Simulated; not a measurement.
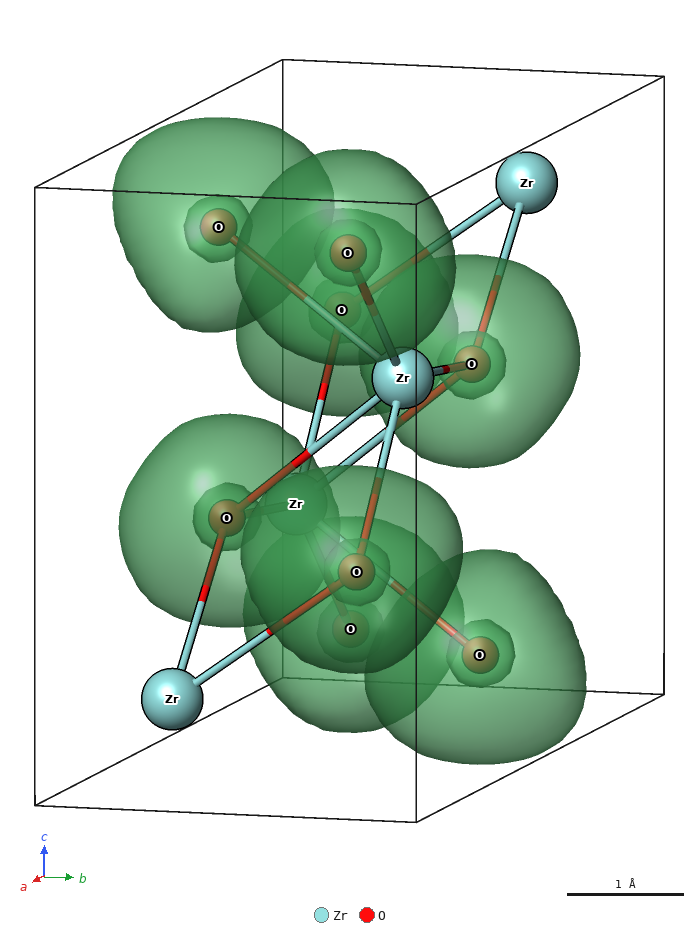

Figure 1: ZrO2. Isosurface of the ELF at 0.6 (green), seen slightly off an axis. Core shells and regions of very low density are left out. Sticks mark near contacts.

Space group Pnma; a cell that goes back to a database of computed crystals (as listed there, or changed since), not necessarily the ambient phase; computed pressure about 3 GPa in this cell.

All numbers below come from an electronic-structure code, Kohn-Sham DFT of a periodic cell, PBE, built-in PAW.

In a PAW calculation such maps are meaningful between the atoms, not at the nuclei.

Identify the bonds, lone pairs and shells in this picture.

The ELF exceeds this value in eight regions wrapped around O (the valence shell of each), counted in one cell of 12 atoms. Any copies at cell faces, edges or corners count once. Along the contacts the grid gives the following. Zr–O (2.07 Å): the ELF peaks at about 0.80 in the valence shell of O, 0.6 Å from its nucleus, and drops to about 0.25 between the two atoms: no localised pair shows between them. Zr–O (2.12 Å): the ELF peaks at about 0.80 in the valence shell of O, 0.6 Å from its nucleus, and drops to about 0.20 between the two atoms; no shared electron pair shows on this line.

Metal or insulator at this level of theory?

It is gapped, with a Kohn–Sham gap of 4.1 eV at the computed k-points, an upper bound to the gap of this method.

Time and hardware: the PBE single point behind this (12 atoms in its input) took 2.1 s of wall time on 4 threads of Arm Neoverse V2, with a peak memory of 0.49 GiB. Launch command: `dft run input.yaml --threads 4 --pin off --max-ram 11264MiB --backend cpu --events-out ev --progress --plain --runs-dir out`. The host was shared, so the time is rough. The program was a development build.
